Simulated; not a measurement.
## A series of single points on Li$_{3}$TaO$_{4}$

System: Li$_{3}$TaO$_{4}$ (8 atoms in the cell).
Method: DFT PBEsol, scalar-relativistic, plane waves, PAW, no spin polarisation.

The 6 runs differ only in the geometry, by a shift of atoms along one path in a fixed cell. The shift s is measured from run 4: Li2 moves along the Cartesian direction (0.71, 0.71, 0.00). The structure derives from a Materials Project entry.

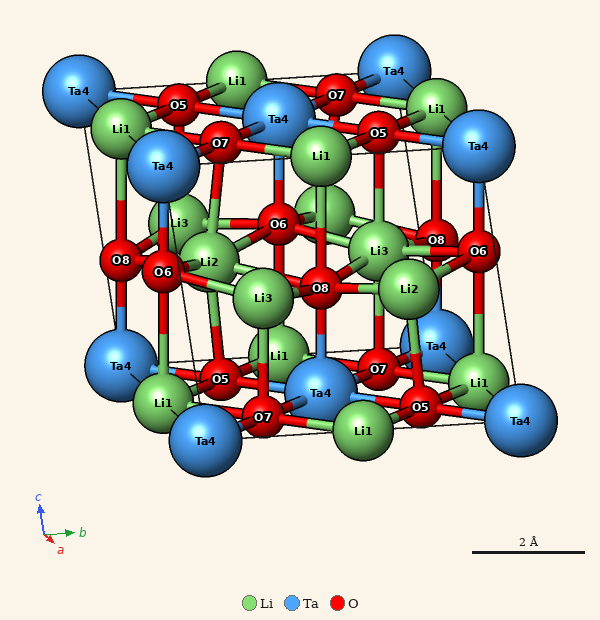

Figure 1. The structure of run 4 (ball-and-stick view of the cell 2 times as large as that of the calculation, set on its symmetry axes, seen slightly off an axis; atoms are numbered from 1 in the order of the input). An atom can appear more than once, as a periodic image.

## Input of run 4
```yaml
crystal:
  lattice:
    - [-2.064795, 2.064795, 4.358979]
    - [2.064795, -2.064795, 4.358979]
    - [2.064795, 2.064795, -4.358979]
  atoms:
    - { symbol: Li, position: [0.5, 0.5, 0.0] }
    - { symbol: Li, position: [0.2114734088, 0.7114734088, 0.4229468176] }
    - { symbol: Li, position: [0.75, 0.25, 0.5] }
    - { symbol: Ta, position: [0.0, 0.0, 0.0] }
    - { symbol: O, position: [0.0, 0.5, 0.5] }
    - { symbol: O, position: [0.777859, 0.777859, 0.0] }
    - { symbol: O, position: [0.5, 0.0, 0.5] }
    - { symbol: O, position: [0.222141, 0.222141, 0.0] }
basis:
  ecutwfc: 420
kpoints:
  mp_grid: { grid: [10, 10, 10] }
hamiltonian:
  xc: pbesol
scf:
  occupations: { method: gaussian, width: 0.05 }
output:
  forces: true
  stress: true
  eigenvalues: true
```

Command:
```bash
dft run input.yaml --threads 2 --pin off --max-ram 5120MiB --backend cpu --events-out ev --progress --plain --runs-dir out
```

Lattice vectors (Å) and fractional positions of run 4:
```
  -2.064795    2.064795    4.358979
   2.064795   -2.064795    4.358979
   2.064795    2.064795   -4.358979
Li  0.500000  0.500000  0.000000
Li  0.211473  0.711473  0.422947
Li  0.750000  0.250000  0.500000
Ta  0.000000  0.000000  0.000000
O   0.000000  0.500000  0.500000
O   0.777859  0.777859  0.000000
O   0.500000  0.000000  0.500000
O   0.222141  0.222141 -0.000000
```

Run 2 differs from it as follows:
```diff
-    - { symbol: Li, position: [0.2114734088, 0.7114734088, 0.4229468176] }
+    - { symbol: Li, position: [0.1729468176, 0.6729468176, 0.3458936352] }
```

## Results, with one run withheld

| run | shift s of Li2 (Å) | free energy per atom, from the lowest run given (meV) | pressure (GPa) | gap on the mesh (eV) | force along the path (eV/Å) |
| --- | --- | --- | --- | --- | --- |
| 1 | −0.3000 | 55.66 | −3.53 | 1.57 | 2.040 |
| 2 | −0.2250 | ? | ? | ? | ? |
| 3 | −0.1500 | 24.41 | −4.89 | 1.56 | 1.314 |
| 4 | 0.0000 | 5.53 | −5.79 | 1.56 | 0.720 |
| 5 | 0.0750 | 0.00 | −6.07 | 1.56 | 0.464 |
| 6 | 0.5250 | 13.58 | −5.40 | 1.56 | −1.001 |

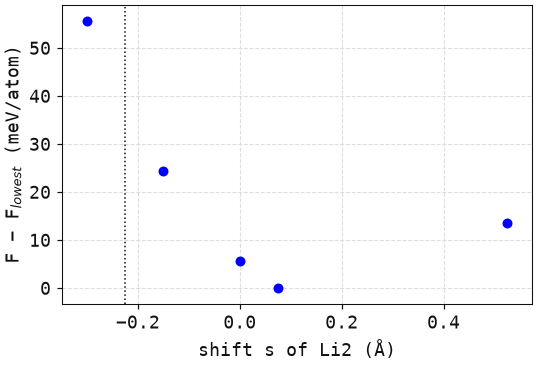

Figure 2. Free energy per atom of the runs given; the dotted line marks run 2.

What should run 2 give?

A cubic polynomial in the coordinate, fitted to the 5 runs given, misses them by at most 0.08 meV per atom. With x = s − 0.0300, it reads F = 2.9776 − 75.282 x + 231.47 x² − 72.963 x³ (meV per atom). At run 2 it gives 38.44 meV per atom, and the run itself gives 38.33. The slope of the fit gives a force −dF/ds of 1.661 eV/Å along the path (summed over the atoms that move), and the printed forces give 1.661 eV/Å. The fit has its minimum at s = 0.2075 Å.

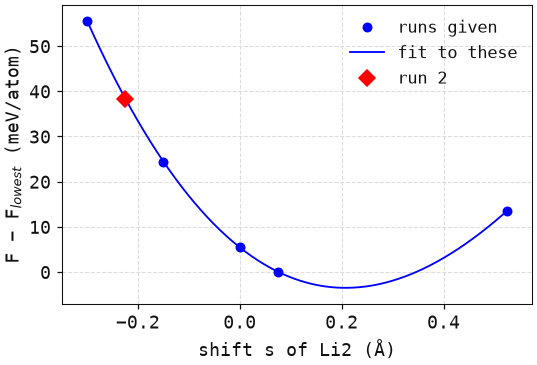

Figure 3. The fit and the withheld run.

## Output, shortened to warnings, some set-up lines, iterations and results (run 2)
```
Basis set: ecut = 420 eV, 1435 PW (Γ), exchange–correlation on 72×72×72 points (8 copies of the dense FFT grid, shifted against one another)
Symmetry: 2 space group operations
k-points: 282 of 1000 (time reversal used)
Initial density: superposition of atomic densities (neutral atoms: chi_scale 0, normalization atom), corrected by the library's trained network
[...]
SCF iter   1: F=—  HF=-12668.251973 eV  |F-HF|=—  |Δ(HF+E_count)|=         —  Δρ=1.57e-2  dr2=1.47e-1  ethr=1.77e-3  ⟨swp⟩=6.1  Hψ=40073  notcnv=0  defer=60
SCF iter   2: F=—  HF=-12668.214294 eV  |F-HF|=—  |Δ(HF+E_count)|=   3.77e-2  Δρ=2.73e-3  dr2=6.67e-3  ethr=3.20e-4  ⟨swp⟩=2.3  Hψ=15143  notcnv=0  defer=803
SCF iter   3: F=—  HF=-12668.212640 eV  |F-HF|=—  |Δ(HF+E_count)|=   1.65e-3  Δρ=9.01e-4  dr2=6.50e-4  ethr=1.45e-5  ⟨swp⟩=2.4  Hψ=11444  notcnv=0  defer=521
SCF iter   4: F=—  HF=-12668.212509 eV  |F-HF|=—  |Δ(HF+E_count)|=   1.30e-4  Δρ=1.23e-4  dr2=6.18e-6  ethr=1.41e-6  ⟨swp⟩=2.4  Hψ=11743  notcnv=0  defer=521
SCF iter   5: F=—  HF=-12668.212545 eV  |F-HF|=—  |Δ(HF+E_count)|=   3.53e-5  Δρ=1.39e-5  dr2=9.59e-8  ethr=1.34e-8  ⟨swp⟩=2.4  Hψ=14066  notcnv=0  defer=521
SCF iter   6: F=-12668.212545 eV  HF=-12668.212545 eV  |F-HF|=3.11e-9  |Δ(HF+E_count)|=   7.69e-9  Δρ=3.37e-6  dr2=6.92e-9  ethr=2.08e-10  ⟨swp⟩=7.3  Hψ=35116  notcnv=0
SCF 1 converged in 6 iterations: F = -12668.212545 eV  dr2 = 6.92e-9
SCF converged after 6 iterations
Free energy (F): -12668.212545 eV
Harris-Foulkes:  -12668.212545 eV  (|F-HF|=3.11e-9)
Internal energy: -12668.212545 eV  (E = F + TS)
E sigma→0 (E₀):  -12668.212545 eV
Fermi energy:    7.830133 eV
--- Per-component energies (eV) ---
  E_band       = -460.608467
  E_kinetic    = 1131.096336
  E_local      = -2492.245824  (includes V_loc(G=0)·N_el)
  E_nonlocal   = 110.509991
  E_hartree    = 852.171099
  E_xc         = -541.916883
  E_vxc        = -621.317819  (∫ρ·V_xc dr)
  E_paw        = -8940.728279  (= ΣΔE_a)
  E_vpaw       = -293.003061  (= ΣTr[D̂ρ^β])
  E_aug_tail   = 0.010065  (compensation charges beyond the density's cutoff)
  E_ewald      = -2787.463848
  E_core_change = 0.354798  (= ΣΔE_core)
  E_smearing   = -0.000000  (= −TS)
  E_closure    = -0.000000  (closes the sum)
  Σ components = -12668.212545   (vs F -12668.212545, Δ=0.00e0)
--- Forces (eV/Å), atoms counted from 1 ---
  atom   1  Li    -0.05310361    -0.05310361     0.00000000
  atom   2  Li     1.17464495     1.17464495     0.00000000
  atom   3  Li    -0.25154659    -0.25154659     0.00000000
  atom   4  Ta    -0.11778252    -0.11778252     0.00000000
  atom   5  O     -0.12979582    -0.09806882    -0.03037556
  atom   6  O     -0.16799867    -0.35634422     0.54882694
  atom   7  O     -0.09806882    -0.12979582     0.03037556
  atom   8  O     -0.35634422    -0.16799867    -0.54882694
  max |Σ_I F_I| component: 4.71e-6 eV/Å
--- Stress (GPa, compression-positive) ---
       -3.490384      -0.459671       1.482900
       -0.459671      -3.490384      -1.482900
        1.482904      -1.482904      -5.832027
  P = ⅓ Tr σ = -4.2709 GPa (-42.709 kbar)
```

Notes: Spin–orbit coupling is left out, which matters for Ta.

Cost: 6 timed runs behind this (PBEsol single point; inputs of 8 atoms) took 14 to 15 s of wall time each (median 14 s), on 2 threads of Intel Xeon 6975P-C (Granite Rapids). The hosts were shared, so the times are rough. The program was a development build.
